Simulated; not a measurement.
## Single-point calculation, with input and output: WO$_{2}$

- system: WO$_{2}$ (6 atoms in the cell)
- method: DFT, PBE, plane waves, PAW

The structure derives from a Materials Project entry.

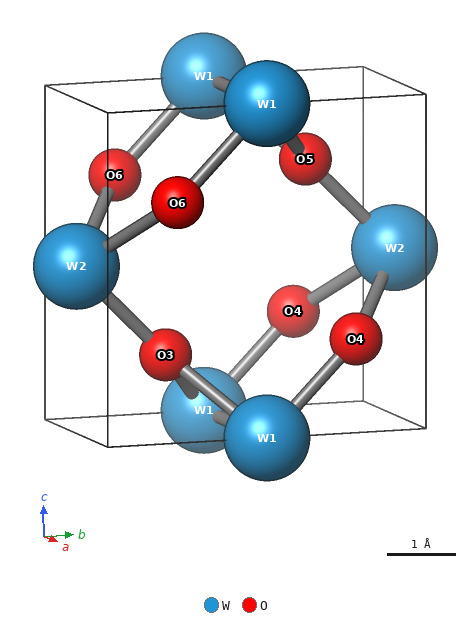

*The structure (ball-and-stick view of the cell of the calculation, seen slightly off an axis; atoms are numbered from 1 in the order of the input). An atom can appear more than once, as a periodic image.*

Near neighbours in the periodic cell (some may lie outside the picture): W has 6 O at 1.98 to 2.06 Å and 2 W at 2.70 Å; O has 3 W at 1.98 to 2.06 Å.

**Input file**
```yaml
crystal:
  lattice:
    - [2.699942088, 0.0, 0.0]
    - [0.0, 4.996681716, 0.0]
    - [-1.794e-07, 0.0, 4.9968060664]
  atoms:
    - { symbol: W, position: [0.0, 0.5, 0.0] }
    - { symbol: W, position: [0.5, 0.0, 0.5] }
    - { symbol: O, position: [0.4999998561, 0.2804538636, 0.2195143047] }
    - { symbol: O, position: [1.439e-07, 0.7804538636, 0.2804856953] }
    - { symbol: O, position: [0.5000001439, 0.7195461364, 0.7804856953] }
    - { symbol: O, position: [0.9999998561, 0.2195461364, 0.7195143047] }
basis:
  ecutwfc: 420
kpoints:
  mp_grid: { grid: [13, 7, 7] }
hamiltonian:
  xc: pbe
scf:
  occupations: { method: gaussian, width: 0.1 }
  NELM: 0.3
  max_iter: 100
output:
  forces: true
  eigenvalues: true
  stress: true
```

Machine: 2 threads of Intel Xeon @ 2.90GHz (Ice Lake), 32 GiB of memory available, shared host.

Run as:
```bash
dft run input.yaml --threads 2 --pin off --max-ram 5120MiB --backend cpu --events-out ev --progress --plain --runs-dir out
```

**What the program printed**
```
Error: YAML parse error: error: line 21 column 3: unknown field `NELM`, expected one of max_iter, algorithm, n_extra_bands, self_checks, convergence, lower_state_search, omitted_lower_state_checks, lower_solution_reach, mixing, occupations, eigensolver, initial_density, exx
  --> <input>:21:3
   |
19 | scf:
20 |   occupations: { method: gaussian, width: 0.1 }
21 |   NELM: 0.3
   |   ^ unknown field `NELM`, expected one of max_iter, algorithm, n_extra_bands, self_checks, convergence, lower_state_search, omitted_lower_state_checks, lower_solution_reach, mixing, occupations, eigensolver, initial_density, exx
22 |   max_iter: 100
23 | output:
   |
```

**What the run reported**

- outcome: refused by the program
- space group (tolerance 0.01 Å): P4₂/mnm (136)

This input holds a deliberate fault: a keyword of another program (`scf.NELM`). The program refused the input: “YAML parse error: error: line 21 column 3: unknown field `NELM`, expected one of max_iter, algorithm, n_extra_bands, self_checks, convergence, lower_state_search, omitted_lower_state_checks, lower_solution_reach, mixing, occupations, eigensolver, initial_density, exx --> <input>:21:3 | 19 | scf: 20 | occupations: { …”
